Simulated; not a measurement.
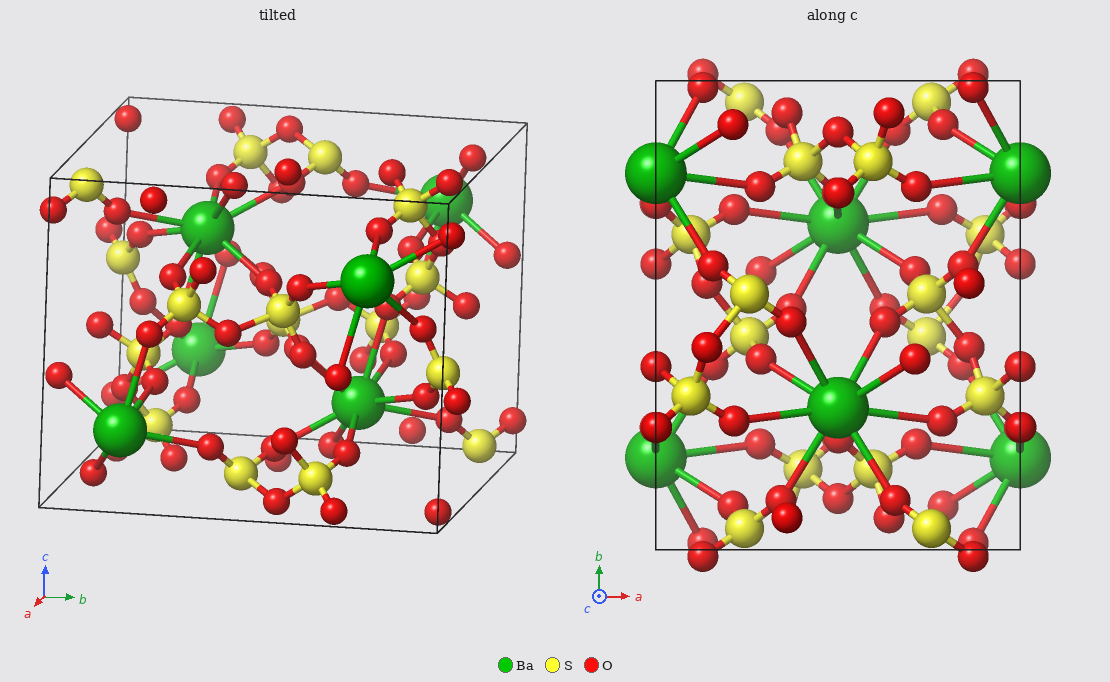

Ball-and-stick model, viewed slightly off an axis and along the c axis. The box is the conventional unit cell; atoms on or close to its faces, edges and corners are drawn wherever they repeat.

Lattice: a = 9.29 Å, b = 11.83 Å, c = 9.57 Å, α = 90.00°, β = 98.14°, γ = 90.00°.

The composition is BaS4O13.

### State the lattice type.

Base-centred monoclinic.

### What is the coordination of S?

Four O in a distorted tetrahedral arrangement at about 1.4 to 1.8 Å.

### In how many dimensions do the bonds extend?

With all bonds counted the structure is a three-dimensional framework. Leaving out the bonds to Ba, what remains is separate S4O13 groups.

The cell started as a structure listed in the Materials Project. Earlier steps of the study may have refined or changed the cell and positions. It went into a calculation with the program.

At this level of theory the cell isn't at rest (compressed, at 7 GPa and force components up to 1.2 eV/Å), so its distances can differ from those at equilibrium, the more so the softer the solid.

Cost: the run behind this (36 atoms in its input) needed 95 s on one thread of Arm Neoverse V2. Launch command: `dft run input.yaml --threads 1 --pin off --max-ram 2560MiB --backend cpu --events-out ev --progress --plain --runs-dir out`. The host was shared with other jobs. The program was a development build.
